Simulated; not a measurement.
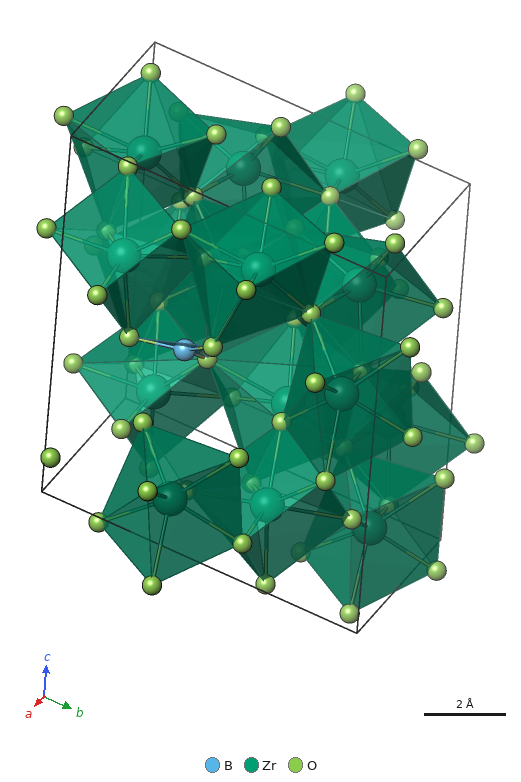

Fig. 1: The structure (polyhedral view of the cell of the calculation, seen slightly off an axis; polyhedra are completed across the faces of the cell). An atom can appear more than once, as a periodic image.

# Single-point calculation, with input and output: Zr15BO32 (part 1 of 3)

- system: Zr15BO32 (defect cell, 48 atoms in the cell)
- method: DFT PBE, scalar-relativistic, plane waves, PAW, spin-polarised

The structure derives from an entry of the Crystallography Open Database.

Input file:
```yaml
crystal:
  lattice:
    - [-5.26, 5.068, 5.077]
    - [5.26, -5.068, 5.077]
    - [5.26, 5.068, -5.077]
  atoms:
    - { symbol: B, position: [0.7124463184, 0.3344053831, 0.4559445145], spin: 0.2 }
    - { symbol: Zr, position: [0.2484283973, 0.8688021551, 0.3498596569] }
    - { symbol: Zr, position: [0.2390971429, 0.3585830949, 0.8508625205] }
    - { symbol: Zr, position: [0.7457737222, 0.860044168, 0.8563103167] }
    - { symbol: Zr, position: [0.2759082469, 0.1487224337, 0.1494423777] }
    - { symbol: Zr, position: [0.7625474875, 0.6381289138, 0.1543945344] }
    - { symbol: Zr, position: [0.7623517379, 0.1368022098, 0.6553098095] }
    - { symbol: Zr, position: [0.2610620446, 0.6369530008, 0.6369080632] }
    - { symbol: Zr, position: [0.0128002137, 0.1136190084, 0.3670615916] }
    - { symbol: Zr, position: [0.5131875207, 0.6192591617, 0.3667038675] }
    - { symbol: Zr, position: [0.5151743905, 0.1150897088, 0.8700087545] }
    - { symbol: Zr, position: [0.0020208032, 0.6073383508, 0.8668056408] }
    - { symbol: Zr, position: [0.9912814381, 0.3925866177, 0.1342088196] }
    - { symbol: Zr, position: [0.4895315199, 0.893678292, 0.1195210331] }
    - { symbol: Zr, position: [0.4927308993, 0.3917190682, 0.6396554686] }
    - { symbol: Zr, position: [0.9918534437, 0.8910833715, 0.6275782607] }
    - { symbol: O, position: [0.9455167826, 0.2792451785, 0.2908939238], spin: 0.16 }
    - { symbol: O, position: [0.4302369793, 0.7806926581, 0.2858122563] }
    - { symbol: O, position: [0.3929387552, 0.247982549, 0.7694272415] }
    - { symbol: O, position: [0.9085002104, 0.7574981757, 0.777900995], spin: 0.06 }
    - { symbol: O, position: [0.2486889667, 0.3817661944, 0.2187863502] }
    - { symbol: O, position: [0.7334916399, 0.8936946516, 0.2080069915] }
    - { symbol: O, position: [0.724689284, 0.3711656386, 0.732664895] }
    - { symbol: O, position: [0.2156999724, 0.8590850821, 0.7050024075] }
    - { symbol: O, position: [0.9905537786, 0.0160084635, 0.0994383257], spin: 0.11 }
    - { symbol: O, position: [0.4781709134, 0.5181167715, 0.0933002662] }
    - { symbol: O, position: [0.4818330141, 0.0112232978, 0.6015297077] }
    - { symbol: O, position: [0.9022225671, 0.4639286169, 0.5656885063], spin: 0.1 }
    - { symbol: O, position: [0.6585487732, 0.1492924044, 0.40414511], spin: 0.2 }
    - { symbol: O, position: [0.1777018191, 0.6359877936, 0.3947492129] }
    - { symbol: O, position: [0.1564255144, 0.1267243881, 0.8953354918] }
    - { symbol: O, position: [0.661980134, 0.6294056898, 0.9015362667] }
    - { symbol: O, position: [0.7276129657, 0.380590485, 0.0835141856], spin: 0.07 }
    - { symbol: O, position: [0.2316972784, 0.8859603817, 0.1129023324] }
    - { symbol: O, position: [0.2314492471, 0.3867776569, 0.62001157] }
    - { symbol: O, position: [0.7312665627, 0.8860213649, 0.6237992671] }
    - { symbol: O, position: [0.564764165, 0.3718832485, 0.4068166776], spin: 0.2 }
    - { symbol: O, position: [0.0267259422, 0.8714117779, 0.3843849519] }
    - { symbol: O, position: [0.0191932282, 0.3653778621, 0.8874340268] }
    - { symbol: O, position: [0.512689476, 0.8594876146, 0.8717123783] }
    - { symbol: O, position: [0.277918335, 0.143300917, 0.4006006873] }
    - { symbol: O, position: [0.7632427519, 0.6616753336, 0.3964805603] }
    - { symbol: O, position: [0.7737027693, 0.128971728, 0.9057080895] }
    - { symbol: O, position: [0.2521407923, 0.6333800168, 0.8851637148] }
    - { symbol: O, position: [0.4674478661, 0.1040411979, 0.0775415842] }
    - { symbol: O, position: [0.99015908, 0.6241575293, 0.1006294728] }
    - { symbol: O, position: [0.9723152056, 0.1140951694, 0.5905014506] }
    - { symbol: O, position: [0.4801320157, 0.6095317645, 0.5925321852] }
magnetization:
  spin_polarized: true
basis:
  ecutwfc: 420
  fft_grid_basis: typed
kpoints:
  mp_grid: { grid: [2, 2, 2] }
hamiltonian:
  xc: pbe
  pseudopotentials: { kind: paw }
scf:
  occupations: { method: gaussian, width: 0.05 }
output:
  forces: true
  stress: false
  eigenvalues: true
  bader: true
  write_density: true
  volumetric_format: npy
  populations: true
```

Command:
```bash
dft run input.yaml --threads 4 --pin off --max-ram 10240MiB --backend cpu --events-out ev --progress --plain --runs-dir out
```

What the program printed:
```
Engine: dft, x86_64-unknown-linux-gnu
Pseudopotentials: kind: paw
Pseudopotential: B, paw, valence charge 3, recommended cutoff 420 eV (normal), B.paw
Pseudopotential: Zr, paw, valence charge 12, recommended cutoff 420 eV (normal), Zr.paw
Pseudopotential: O, paw, valence charge 6, recommended cutoff 420 eV (normal), O.paw
Functional definition: PBE
  parameter kappa = 0.804
  parameter beta = 0.06672455060314922
  exchange = pbe_x(kappa = kappa, mu = beta*pi^2/3)
  correlation = pbe_c(beta = beta)
Crystal: 48 atoms, lattice volume = 541.364 Å³
Basis set: ecut = 420 eV, 10541 PW (Γ), exchange–correlation on 120×120×120 points (8 copies of the dense FFT grid, shifted against one another)
Bands: 237, of which v1, the nominal top of the filled ones, is band 188 counted from 1 (187 counted from 0)
Symmetry: 1 space group operations
Space group: P1 (ITA 1), of the structure as read, at distance tolerance 8.2e-5 Å
Magnetic group: BNS 1.1 (UNI 1), of the structure as read, at distance tolerance 8.2e-5 Å
k-points: 8
Non-local potential: B, projectors of the file, l = 0: 2, l = 1: 2, l = 2: 1
Non-local potential: Zr, projectors of the file, l = 0: 3, l = 1: 2, l = 2: 2, l = 3: 2
Non-local potential: O, projectors of the file, l = 0: 2, l = 1: 2, l = 2: 1
PAW form: soft (Blöchl's): semilocal exchange-correlation on the pseudo side does not see the compensation charge
PAW one-centre angular grid: B, 110 points (default); XC on 64 Gauss nodes
PAW one-centre angular grid: Zr, 590 points (default); XC on 64 Gauss nodes
PAW one-centre angular grid: O, 110 points (default); XC on 64 Gauss nodes
Initial density: superposition of atomic densities (chi_scale 0.1, normalization cell, long waves kept (reshape's long-wave potential 0.23 eV rms))
Starting moments: Σ|m| = 1.1 μB on 8 of 48 sites
Initial wavefunctions: pseudopotential atomic-orbital guess
Functional: x = pbe(κ = 0.804, μ = 0.2195149727645171), c = pbe(β = 0.06672455060314922)
SCF iter   1: F=—  HF=-81138.297653 eV  |F-HF|=—  |Δ(HF+E_count)|=         —  Δρ=3.87e-2 (↑3.47e-2 ↓3.87e-2)  dr2=4.49e1  dr2_m=4.18e-1  M=1.000 μB ∫|m|=1.129 μB  β_m=0.30  ethr=3.10e-3  ⟨swp⟩=5.6  Hψ=14122  notcnv=0  defer=134
Mixer restart at iter 1: flushing history
preconditioner: auto → Resta (q_TF=auto, 2.566 Å⁻¹)  ε∞=4.2  [insulator: Δε(μ)=0.420 eV  Ē_g=16.554 eV  σ=0.050 eV  W_gap=1.00  n_scr=148 (ndim 8)  ℏωp=29.6 eV  f_vac=0.000  D(μ)=0.00/eV (n_scr^D=0)  ε∞_Penn≈4.2]
spin=Collinear: Resta preconditioning applied to the charge; magnetization (m = ρ↑ − ρ↓) channel mixes plain (no charge-response kernel on spin).
SCF iter   2: F=—  HF=-81134.419200 eV  |F-HF|=—  |Δ(HF+E_count)|=    3.88e0  Δρ=2.33e-2 (↑2.15e-2 ↓2.33e-2)  dr2=1.44e1  dr2_m=2.12e-1  M=1.000 μB ∫|m|=1.106 μB  β_m=0.46  ethr=3.10e-3  ⟨swp⟩=2.0  Hψ=6144  notcnv=0  defer=688
SCF iter   3: F=—  HF=-81144.262702 eV  |F-HF|=—  |Δ(HF+E_count)|=    9.84e0  Δρ=1.19e-2 (↑1.04e-2 ↓1.19e-2)  dr2=2.12e0  dr2_m=5.33e-2  M=0.993 μB ∫|m|=1.090 μB  β_m=0.60  ethr=3.10e-3  ⟨swp⟩=2.5  Hψ=6017  notcnv=0  defer=684
SCF iter   4: F=—  HF=-81148.040182 eV  |F-HF|=—  |Δ(HF+E_count)|=    3.78e0  Δρ=8.21e-3 (↑5.16e-3 ↓8.21e-3)  dr2=7.39e-1  dr2_m=7.72e-2  M=0.654 μB ∫|m|=0.795 μB  β_m=0.78  ethr=5.66e-4  ⟨swp⟩=2.2  Hψ=6528  notcnv=0  defer=680
SCF iter   5: F=—  HF=-81148.215200 eV  |F-HF|=—  |Δ(HF+E_count)|=   1.75e-1  Δρ=5.18e-3 (↑4.54e-3 ↓5.18e-3)  dr2=4.67e-1  dr2_m=1.20e-2  M=0.884 μB ∫|m|=0.970 μB  β_m=0.67  ethr=1.97e-4  ⟨swp⟩=2.9  Hψ=5981  notcnv=0  defer=680
SCF iter   6: F=—  HF=-81148.161476 eV  |F-HF|=—  |Δ(HF+E_count)|=   5.37e-2  Δρ=1.81e-3 (↑1.39e-3 ↓1.81e-3)  dr2=4.00e-2  dr2_m=1.42e-3  M=0.777 μB ∫|m|=0.877 μB  β_m=0.63  ethr=1.25e-4  ⟨swp⟩=2.0  Hψ=6386  notcnv=0  defer=688
SCF iter   7: F=—  HF=-81148.166800 eV  |F-HF|=—  |Δ(HF+E_count)|=   5.32e-3  Δρ=1.08e-3 (↑6.00e-4 ↓1.08e-3)  dr2=1.13e-2  dr2_m=9.81e-4  M=0.798 μB ∫|m|=0.901 μB  β_m=0.71  ethr=1.07e-5  ⟨swp⟩=2.0  Hψ=5554  notcnv=0  defer=688
SCF iter   8: F=—  HF=-81148.176289 eV  |F-HF|=—  |Δ(HF+E_count)|=   9.49e-3  Δρ=4.08e-4 (↑2.97e-4 ↓4.08e-4)  dr2=2.27e-3  dr2_m=1.20e-4  M=0.795 μB ∫|m|=0.903 μB  β_m=0.72  ethr=3.02e-6  ⟨swp⟩=2.0  Hψ=5835  notcnv=0  defer=688
SCF iter   9: F=—  HF=-81148.177304 eV  |F-HF|=—  |Δ(HF+E_count)|=   1.02e-3  Δρ=2.26e-4 (↑1.88e-4 ↓2.26e-4)  dr2=8.37e-4  dr2_m=2.41e-5  M=0.795 μB ∫|m|=0.905 μB  β_m=0.65  ethr=6.06e-7  ⟨swp⟩=2.0  Hψ=5687  notcnv=0  defer=688
SCF iter  10: F=—  HF=-81148.177362 eV  |F-HF|=—  |Δ(HF+E_count)|=   5.75e-5  Δρ=1.11e-4 (↑7.51e-5 ↓1.11e-4)  dr2=1.73e-4  dr2_m=8.49e-6  M=0.796 μB ∫|m|=0.907 μB  β_m=0.67  ethr=2.23e-7  ⟨swp⟩=2.0  Hψ=5532  notcnv=0  defer=688
SCF iter  11: F=—  HF=-81148.177436 eV  |F-HF|=—  |Δ(HF+E_count)|=   7.42e-5  Δρ=5.58e-5 (↑4.48e-5 ↓5.58e-5)  dr2=4.67e-5  dr2_m=1.17e-6  M=0.796 μB ∫|m|=0.907 μB  β_m=0.62  ethr=4.61e-8  ⟨swp⟩=2.0  Hψ=5595  notcnv=0  defer=688
SCF iter  12: F=—  HF=-81148.177443 eV  |F-HF|=—  |Δ(HF+E_count)|=   7.01e-6  Δρ=2.65e-5 (↑1.66e-5 ↓2.65e-5)  dr2=6.68e-6  dr2_m=7.82e-7  M=0.797 μB ∫|m|=0.908 μB  β_m=0.70  ethr=1.25e-8  ⟨swp⟩=2.0  Hψ=5602  notcnv=0  defer=688
SCF iter  13: F=—  HF=-81148.177446 eV  |F-HF|=—  |Δ(HF+E_count)|=   3.02e-6  Δρ=1.03e-5 (↑9.96e-6 ↓1.03e-5)  dr2=2.15e-6  dr2_m=1.45e-8  M=0.797 μB ∫|m|=0.908 μB  β_m=0.67  ethr=1.78e-9  ⟨swp⟩=2.0  Hψ=5808  notcnv=0  defer=688
SCF iter  14: F=—  HF=-81148.177446 eV  |F-HF|=—  |Δ(HF+E_count)|=   6.48e-7  Δρ=5.99e-6 (↑5.22e-6 ↓5.99e-6)  dr2=6.01e-7  dr2_m=9.29e-9  M=0.797 μB ∫|m|=0.908 μB  β_m=0.60  ethr=5.73e-10  ⟨swp⟩=2.0  Hψ=5792  notcnv=0  defer=688
SCF iter  15: F=—  HF=-81148.177447 eV  |F-HF|=—  |Δ(HF+E_count)|=   5.78e-8  Δρ=2.66e-6 (↑1.88e-6 ↓2.66e-6)  dr2=7.68e-8  dr2_m=5.15e-9  M=0.797 μB ∫|m|=0.908 μB  β_m=0.70  ethr=1.60e-10  ⟨swp⟩=2.0  Hψ=5473  notcnv=0  defer=688
SCF iter  16: F=—  HF=-81148.177447 eV  |F-HF|=—  |Δ(HF+E_count)|=   6.79e-8  Δρ=1.95e-6 (↑1.46e-6 ↓1.95e-6)  dr2=5.49e-8  dr2_m=3.13e-9  M=0.797 μB ∫|m|=0.908 μB  β_m=0.68  ethr=2.05e-11  ⟨swp⟩=2.0  Hψ=5668  notcnv=0  defer=688
SCF iter  17: F=-81148.177447 eV  HF=-81148.177447 eV  |F-HF|=6.14e-9  |Δ(HF+E_count)|=   8.03e-9  Δρ=8.07e-7 (↑7.55e-7 ↓8.07e-7)  dr2=1.24e-8  dr2_m=1.14e-10  M=0.797 μB ∫|m|=0.908 μB  ethr=1.46e-11  ⟨swp⟩=10.4  Hψ=16582  notcnv=0
SCF 1 converged in 17 iterations: F = -81148.177447 eV  dr2 = 1.24e-8
  greatest PAW one-centre occupation: 0.995 electrons in one spin orbital (limit 2), on the Zr atom at site 9 (counted from 0), in its partial waves of l = 0
```

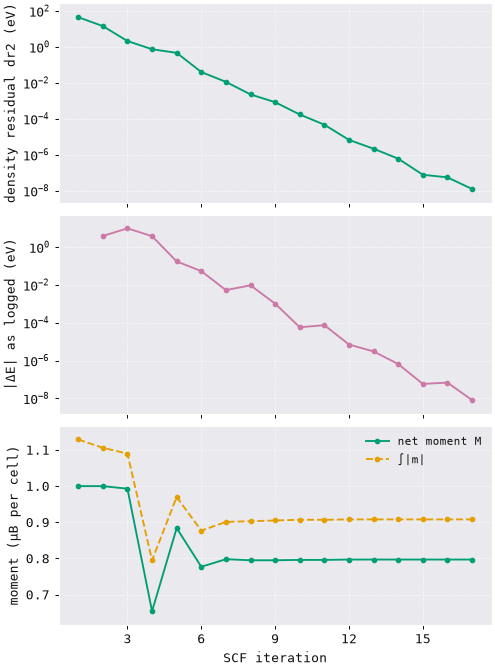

Fig. 2: Convergence of the self-consistent field: density residual dr2, size of the energy change and magnetic moment against the SCF iteration. The residual falls at every step. The net moment goes from 1.0 to 0.8 μB per cell.

```
SCF converged after 17 iterations
Magnetization: 0.7966 μB (187.8983 up, 187.1017 down)
Absolute magnetization: 0.9081 μB (∫|ρ↑−ρ↓|, with the PAW one-centre terms)
Spin contamination: 0.0084 ħ² per cell (⟨S²⟩ above its minimum at these occupations)
Per-site moments (μB) at R_I (Å): [(-0.0012249478278772543, 0.5748330209808538), (7.965160371613808e-5, 0.8380328728743915), (1.2139983439307144e-5, 0.8276300461393318), (-0.001702689681939776, 0.8382260426138853), (-0.0010769111311463157, 0.8434294181865504), (-0.0007899717148476156, 0.8493932263248805), (-0.0004957181977252688, 0.85250069131732), (-0.0007839123546384967, 0.8305306874155636), (-0.00277811604578976, 0.8165349578357702), (-0.0002401654450390711, 0.8354290366379906), (-0.0013993645427681463, 0.8481727567272311), (-0.002277286987550702, 0.8301251835194087), (-0.002060805090842334, 0.8334068789706253), (-0.0003930066254817105, 0.8383228353558333), (-0.00020346456378409305, 0.8384576545341476), (-0.0006681888048562673, 0.8322891174966432), (0.1649297865365228, 0.8165349578357702), (0.0031746540927821212, 0.8364505412321307), (0.0036785737661532434, 0.8483523455468289), (0.061498187339026865, 0.8301251835194087), (0.01660992474881181, 0.867415937584812), (0.005372575440544661, 0.8383228353558333), (0.013550611203173028, 0.8384576545341476), (0.014130257827476409, 0.8322891174966432), (0.10502793596910372, 0.8382260426138853), (0.004085709837779909, 0.8276300461393318), (0.004811115152249423, 0.8380328728743915), (0.10263872181766898, 0.5748330209808538), (0.011525131298616681, 0.582209207463634), (0.013065535645556053, 0.8305306874155636), (0.005393174270250358, 0.8434294181865504), (0.005162950998320979, 0.8554203250566561), (0.06880971357267628, 0.8493932263248805), (0.016581466018254994, 0.8728637729087904), (0.0034282204025879964, 0.8659463103175965), (0.0024360435545900086, 0.85250069131732), (0.005419467502537204, 0.5859800954118172), (0.0042377620555429695, 0.8688721453067785), (0.0005883136800269236, 0.8704642791869326), (0.0013569217652194445, 0.8688286484910772), (0.0020780501641153603, 0.8688398077041364), (0.00695676019194456, 0.8354290366379906), (0.004999619353958805, 0.8833988947787743), (0.0019795820675130326, 0.8646453866533107), (0.03304288873205078, 0.8481727567272311), (0.024074115907901993, 0.859107859268472), (0.0016507133723637536, 0.8826369116111742), (0.0020491941907204375, 0.8798067334521703)]
Free energy (F): -81148.177447 eV
Harris-Foulkes:  -81148.177447 eV  (|F-HF|=6.14e-9)
Internal energy: -81148.166193 eV  (E = F + TS)
E sigma→0 (E₀):  -81148.171820 eV
Entropy (-TS):   -0.011254 eV (-0.234 meV/atom)
Fermi energy:    10.615362 eV
--- Per-component energies (eV) ---
  E_band       = -1281.521670
  E_kinetic    = 10719.029955
  E_local      = -19267.019413  (includes V_loc(G=0)·N_el)
  E_nonlocal   = 2681.952393
  E_hartree    = 6437.859580
  E_xc         = -4855.813688
  E_vxc        = -5964.065518  (∫ρ·V_xc dr)
  E_paw        = -49430.654735  (= ΣΔE_a)
  E_vpaw       = -2327.221804  (= ΣTr[D̂ρ^β])
  E_aug_tail   = 0.079423  (compensation charges beyond the density's cutoff)
  E_ewald      = -27433.599708
  E_smearing   = -0.011254  (= −TS)
  E_closure    = 0.000000  (closes the sum)
  Σ components = -81148.177447   (vs F -81148.177447, Δ=0.00e0)
--- Forces (eV/Å), atoms counted from 1 ---
  atom   1  B      0.03494254     0.00268192     0.02322043
  atom   2  Zr    -0.01804994     0.00689895     0.00366989
  atom   3  Zr     0.01071493    -0.00353201     0.00731647
  atom   4  Zr     0.00444215     0.01659757    -0.00242115
  atom   5  Zr     0.01794788     0.01151258    -0.01050540
  atom   6  Zr    -0.00341647    -0.00429052     0.01953381
  atom   7  Zr     0.02095137    -0.02910484     0.03093626
  atom   8  Zr    -0.02042774     0.00226541    -0.00314489
  atom   9  Zr     0.00395141    -0.01856984     0.03452463
  atom  10  Zr    -0.01331951     0.01642372     0.01666717
  atom  11  Zr    -0.00181291    -0.01228914    -0.01353203
  atom  12  Zr     0.01284071    -0.00650464    -0.01577732
  atom  13  Zr     0.01149076     0.02219415    -0.01599401
  atom  14  Zr     0.01262540     0.00181920    -0.00762302
  atom  15  Zr    -0.00871639     0.01119934     0.02818412
  atom  16  Zr    -0.00517010    -0.01499740    -0.00276675
  atom  17  O     -0.01946777    -0.00760565     0.00913675
  atom  18  O     -0.00575567    -0.00157221    -0.00836520
  atom  19  O     -0.00793584     0.02316377    -0.00011937
  atom  20  O      0.00474564     0.00081805    -0.00678507
  atom  21  O      0.01110920    -0.00264211    -0.00958919
  atom  22  O     -0.00485376     0.01365186    -0.00950733
  atom  23  O     -0.00535847     0.00957155    -0.01112196
  atom  24  O      0.00664938     0.01452761     0.00726724
  atom  25  O     -0.00872816    -0.01949141    -0.01289707
  atom  26  O     -0.00246687    -0.00231972    -0.00688710
  atom  27  O     -0.00046862    -0.01032780    -0.00872665
  atom  28  O      0.02658575    -0.02362520    -0.00519802
  atom  29  O     -0.01825416    -0.01090561    -0.03113364
  atom  30  O     -0.00033913    -0.01127567    -0.00528907
  atom  31  O     -0.00715943     0.00047210     0.00038850
  atom  32  O      0.00314535    -0.01248504    -0.00541506
  atom  33  O      0.00428638     0.02832220    -0.00308628
  atom  34  O     -0.00779612     0.00308471     0.00356663
  atom  35  O      0.00139900    -0.00454172     0.00550402
  atom  36  O     -0.00464885     0.00035983    -0.00725602
  atom  37  O     -0.03813369     0.04528029     0.00319416
  atom  38  O      0.00792788     0.00530666     0.00725872
  atom  39  O     -0.01047294     0.00600772    -0.00168439
  atom  40  O     -0.00119640     0.00206235     0.00145062
  atom  41  O     -0.00976676    -0.00740489     0.00380676
  atom  42  O      0.01456306     0.00009525     0.00753648
  atom  43  O      0.00634874    -0.00782413     0.00672456
  atom  44  O     -0.00131528     0.00538748    -0.00783218
  atom  45  O     -0.00199852    -0.00594043     0.01045508
  atom  46  O      0.00765318    -0.02355669    -0.01776067
  atom  47  O      0.00287181     0.00101247    -0.00185757
  atom  48  O     -0.00018721    -0.00993913     0.00197652
  max |Σ_I F_I| component: 4.24e-5 eV/Å
--- Band table (eV; the first three rows and the last of 16) ---
```

Run time: the run behind this (48 atoms in its input) needed 2 min on 4 threads of Intel Xeon 6975P-C (Granite Rapids), with a peak memory of 3.6 GiB. The host was shared, so the time is rough. The program was a development build.
